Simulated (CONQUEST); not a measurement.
# WS2: 7 runs along one coordinate

System: WS2 (12 atoms in the cell).
Method: Kohn-Sham DFT of a periodic cell, LDA, PseudoDojo NC LDA, no spin polarisation (CONQUEST 1.3).

The 7 runs differ only in the geometry, by an even scaling of the cell at fixed fractional positions. The structure derives from an entry of the Crystallography Open Database.

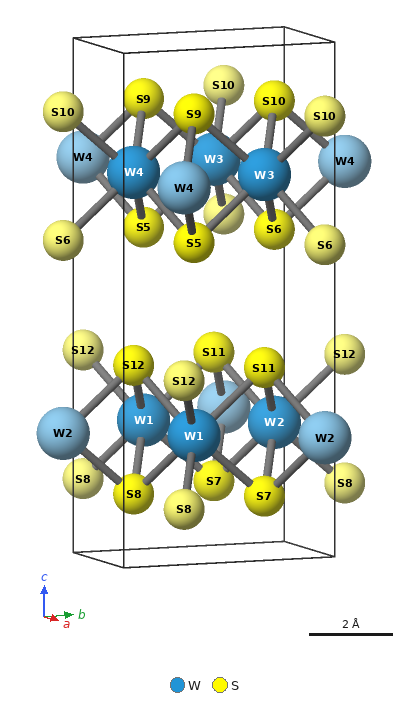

Figure 1. The structure of run 4 (ball-and-stick view of the cell of the calculation, seen slightly off an axis; neighbours outside the cell are drawn fainter; atoms are numbered from 1 in the order of the input).

## Input of run 4
```
IO.Title WS2
IO.Coordinates coords.dat
IO.FractionalAtomicCoords T
IO.Iprint 2
IO.Iprint_init 1
General.NumberOfSpecies 2
General.PseudopotentialType hamann
AtomMove.TypeOfRun static
AtomMove.FullStress T
Grid.PointsAlongX 32
Grid.PointsAlongY 60
Grid.PointsAlongZ 120
DM.SolutionMethod diagon
Diag.MPMesh T
Diag.GammaCentred T
Diag.MPMeshX 8
Diag.MPMeshY 5
Diag.MPMeshZ 3
Diag.kT 0.00183747
minE.SCTolerance 1e-6
SC.MaxIters 100
IO.AtomChargeOutput T
SC.KerkerPreCondition T
SC.KerkerFactor 0.3
SC.LinearMixingFactor 0.3
%block ChemicalSpeciesLabel
1 183.850 W
2 32.070 S
%endblock
```

Command:
```bash
OMP_NUM_THREADS=1 Conquest
```

Lattice vectors (Å) and fractional positions of run 4:
```
   3.180000    0.000000    0.000000
   0.000000    5.507922    0.000000
   0.000000    0.000000   12.500000
W   0.000000  0.333333  0.250000
W   0.500000  0.833333  0.250000
W   0.000000  0.666667  0.750000
W   0.500000  0.166667  0.750000
S   0.000000  0.333333  0.625000
S   0.500000  0.833333  0.625000
S   0.000000  0.666667  0.125000
S   0.500000  0.166667  0.125000
S   0.000000  0.333333  0.875000
S   0.500000  0.833333  0.875000
S   0.000000  0.666667  0.375000
S   0.500000  0.166667  0.375000
```

Run 5 has the same physical settings and fractional positions; its lattice vectors (Å) are:
```
   3.201060    0.000000    0.000000
   0.000000    5.544399    0.000000
   0.000000    0.000000   12.582784
```

## Results, with one run withheld

```tsv
run	volume per atom (Å³)	free energy per atom, from the lowest run given (meV)	pressure (GPa)	gap on the mesh (eV)
1	17.150	20.14	8.53	0.97
2	17.515	5.52	4.28	1.00
3	17.880	0.00	0.70	1.02
4	18.245	2.48	−2.81	1.04
5	18.610	?	?	?
6	18.975	29.39	−8.60	1.07
7	19.340	52.01	−11.14	1.08
```

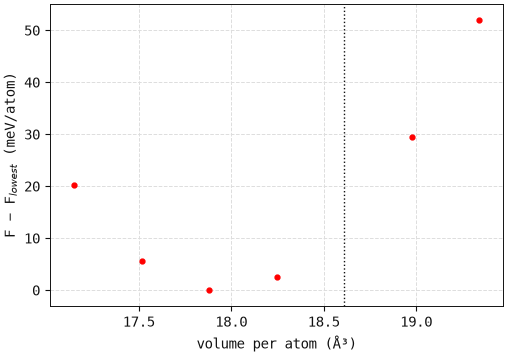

Figure 2. Free energy per atom of the runs given; the dotted line marks run 5.

What should run 5 give?

A cubic polynomial in V^(−2/3) (the Birch–Murnaghan form), fitted to the 6 runs given, misses them by at most 0.10 meV per atom. With x = V^(−2/3) − 0.14476 Å⁻², it reads F = 1.2303 − 2393.3 x + 1.0269e+06 x² + 2.5525e+05 x³ (meV per atom). At run 5 it gives 12.61 meV per atom, and the run itself gives 12.51. The slope of the fit gives a pressure −dF/dV of −5.92 GPa there, and the run prints −5.93 GPa. The fit has its minimum at 17.939 Å³ per atom, where V d²F/dV² gives 174 GPa. Cell shape and fractional positions are held, so this is the stiffness under even scaling; the relaxed bulk modulus wasn't computed and can be far lower in a crystal of layers, chains or molecules like this one. The gap on the mesh goes, without turning, from 0.97 eV in run 1 to 1.08 eV in run 7; run 5 has 1.05 eV. These are gaps of this functional on this mesh, which can miss the band edges; they aren't the measured gap.

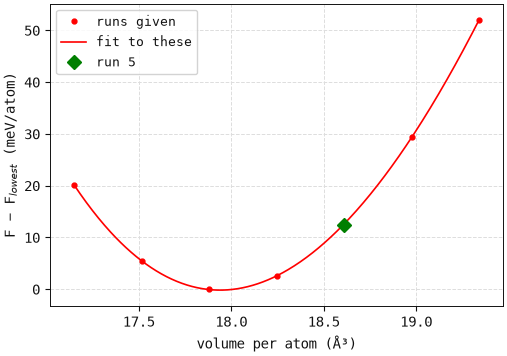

Figure 3. The fit and the withheld run.

## Some lines of the output (run 5)
```
[...]
          DFT Total Energy                 :      -392.440470701989625 Ha
          DFT Total Energy                 :      -392.440045324319954 Ha
          DFT Total Energy                 :      -392.440903801660284 Ha
          DFT Total Energy                 :      -392.440944183700140 Ha
          DFT Total Energy                 :      -392.441104621104841 Ha
          DFT Total Energy                 :      -392.441111341058161 Ha
          DFT Total Energy                 :      -392.441116134356776 Ha
          DFT Total Energy                 :      -392.441119573754577 Ha
          DFT Total Energy                 :      -392.441119798044838 Ha
          DFT Total Energy                 :      -392.441119895535053 Ha
          DFT Total Energy                 :      -392.441119888853962 Ha
          DFT Total Energy                 :      -392.441119961673905 Ha
      |* DFT total energy        =      -392.441119961673905 Ha
    force: Average pressure:     -5.92991898 GPa
```

Notes: Spin–orbit coupling is left out, which matters for W. With a small basis of atomic orbitals these values can differ much from converged plane-wave results.

Cost: 7 timed runs behind this (LDA equation of state) took 3.2 to 4.3 min of wall time each (median 3.6 min), on one thread of Intel Xeon 6975P-C (Granite Rapids). The hosts were shared with other jobs, which can slow a run.
